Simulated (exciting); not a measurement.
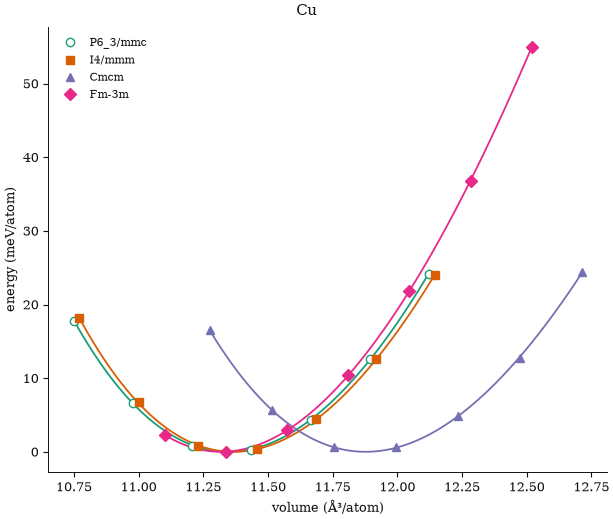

The plot gives the computed energy against volume, with one curve for each structure, for Cu. Each energy curve has its own zero, so the curves don't rank the structures.

Computed with exciting sodium: all-electron LAPW DFT, no spin polarisation; energies at scaled volumes of the given cell, shape and fractions fixed, counted from the fit's minimum, third-order Birch-Murnaghan fit. Level: PBEsol.

```csv
setting,value
occupations,Fermi–Dirac
smearing width,0.05 eV
potentials,"all electron LAPW+lo, shipped species files"
```

Settings that differ: P6_3/mmc: k mesh 12×12×7; I4/mmm: k mesh 13×13×13; Cmcm: k mesh 11×11×11; Fm-3m: k mesh 13×13×13.

Give the values behind the plot as a table.

P6_3/mmc:
```json
{"volume (Å³/atom)": "10.75", "energy (meV/atom)": "17.80"}
{"volume (Å³/atom)": "10.98", "energy (meV/atom)": "6.69"}
{"volume (Å³/atom)": "11.21", "energy (meV/atom)": "0.83"}
{"volume (Å³/atom)": "11.44", "energy (meV/atom)": "0.29"}
{"volume (Å³/atom)": "11.66", "energy (meV/atom)": "4.37"}
{"volume (Å³/atom)": "11.89", "energy (meV/atom)": "12.54"}
{"volume (Å³/atom)": "12.12", "energy (meV/atom)": "24.20"}
```

I4/mmm:
```json
{"volume (Å³/atom)": "10.77", "energy (meV/atom)": "18.11"}
{"volume (Å³/atom)": "11.00", "energy (meV/atom)": "6.82"}
{"volume (Å³/atom)": "11.23", "energy (meV/atom)": "0.74"}
{"volume (Å³/atom)": "11.46", "energy (meV/atom)": "0.32"}
{"volume (Å³/atom)": "11.69", "energy (meV/atom)": "4.40"}
{"volume (Å³/atom)": "11.92", "energy (meV/atom)": "12.63"}
{"volume (Å³/atom)": "12.15", "energy (meV/atom)": "24.02"}
```

Cmcm:
```json
{"volume (Å³/atom)": "11.27", "energy (meV/atom)": "16.55"}
{"volume (Å³/atom)": "11.51", "energy (meV/atom)": "5.64"}
{"volume (Å³/atom)": "11.75", "energy (meV/atom)": "0.64"}
{"volume (Å³/atom)": "11.99", "energy (meV/atom)": "0.59"}
{"volume (Å³/atom)": "12.23", "energy (meV/atom)": "4.87"}
{"volume (Å³/atom)": "12.47", "energy (meV/atom)": "12.80"}
{"volume (Å³/atom)": "12.71", "energy (meV/atom)": "24.35"}
```

Fm-3m:
```json
{"volume (Å³/atom)": "11.10", "energy (meV/atom)": "2.28"}
{"volume (Å³/atom)": "11.34", "energy (meV/atom)": "0.00"}
{"volume (Å³/atom)": "11.57", "energy (meV/atom)": "2.93"}
{"volume (Å³/atom)": "11.81", "energy (meV/atom)": "10.39"}
{"volume (Å³/atom)": "12.05", "energy (meV/atom)": "21.90"}
{"volume (Å³/atom)": "12.28", "energy (meV/atom)": "36.78"}
{"volume (Å³/atom)": "12.52", "energy (meV/atom)": "54.94"}
```

Note: the atomic fractions, and in a volume scan the shape, are frozen while scaling, which makes layered, chain and framework solids too stiff.

Cost: 28 of the runs behind this (PBEsol equation of state) took 37 s to 9.3 min of wall time each (median 1.7 min), on one thread of Arm Neoverse V1 or Intel Xeon Platinum 8175M (Skylake/Cascade Lake). Launch command: `OMP_NUM_THREADS=1 exciting_smp`. The hosts were shared with other jobs.
